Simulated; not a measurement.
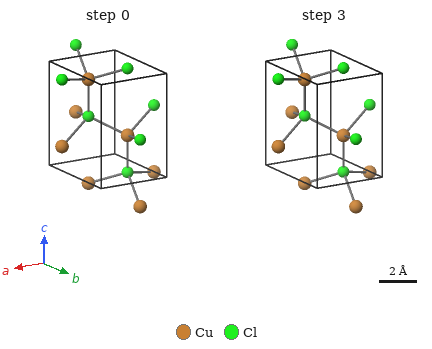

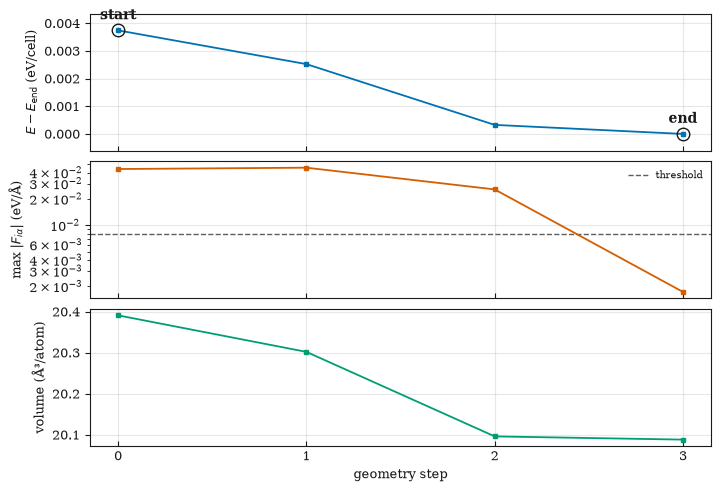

First and last geometry of a relaxation of crystalline CuCl (set up in P6_3mc), with the history of the run. The picture is a ball-and-stick view of the cell of the calculation, seen from a free direction.

Case: uniaxial strain along c of +4.5 %; a, b and atoms relaxed.

Computed with an electronic-structure code, DFT PBE, scalar-relativistic, plane waves, PAW.

The input:
```yaml
crystal:
  lattice:
    - [3.7752394248, 0.0, 0.0]
    - [-1.8876197124, 3.2694532473, 0.0]
    - [0.0, 0.0, 6.6081365023]
  atoms:
    - { symbol: Cu, position: [0.666666641, 0.333333359, 0.8654644831] }
    - { symbol: Cu, position: [0.333333359, 0.666666641, 0.3654644831] }
    - { symbol: Cl, position: [0.6666666792, 0.3333333208, 0.5095355169] }
    - { symbol: Cl, position: [0.3333333208, 0.6666666792, 0.0095355169] }
basis:
  ecutwfc: 420
kpoints:
  mp_grid: { grid: [12, 12, 6] }
hamiltonian:
  xc: pbe
scf:
  occupations: { method: gaussian, width: 0.02 }
output:
  forces: true
  stress: true
  eigenvalues: true
relax:
  adjacent_minimum: "off"
  f_tol: 0.008
  max_steps: 40
  cell: { stress_tol: 0.015, fix: [c, angles] }
```

Launched with:
```bash
dft run input.yaml --threads 1 --pin off --max-ram 2560MiB --backend cpu --events-out ev --progress --plain --runs-dir out
```

Q: What do the curves and the structures tell?

A: The run was cut off at its time limit before it had confirmed the relaxation, so the last structure need not be the relaxed one. The energy falls by 3.7 meV per cell of the calculation in 3 geometry steps. The largest force component goes from 0.044 to 0.0017 eV/Å. The pressure goes from −1.23 to −0.66 GPa. The largest moves relative to the cell, 0.021 Å, are those of Cu1, Cu2, Cl3 and Cl4. Cu1 goes along −c. Largest moves by element: Cu 0.021 Å, Cl 0.021 Å. The drawn cell changes as follows: a = b 3.775 → 3.747 Å (−0.7 %), c unchanged at 6.608 Å; the volume changes by −1.5 %. Some distances before and after: Cu1–Cl3 2.352 → 2.311 Å. The space group stays P6_3mc (No. 186). Cost: 5.4 min on 1 thread of Arm Neoverse N1 (shared host), peak memory 0.58 GiB.

```json
{"step": "0", "E − E(0), meV/atom": "0.00", "largest force component, eV/Å": "0.0439", "pressure, GPa": "-1.23", "volume, Å³/atom": "20.391"}
{"step": "1", "E − E(0), meV/atom": "-0.30", "largest force component, eV/Å": "0.0455", "pressure, GPa": "-1.06", "volume, Å³/atom": "20.302"}
{"step": "2", "E − E(0), meV/atom": "-0.85", "largest force component, eV/Å": "0.0257", "pressure, GPa": "-0.67", "volume, Å³/atom": "20.096"}
{"step": "3", "E − E(0), meV/atom": "-0.94", "largest force component, eV/Å": "0.0017", "pressure, GPa": "-0.66", "volume, Å³/atom": "20.088"}
```
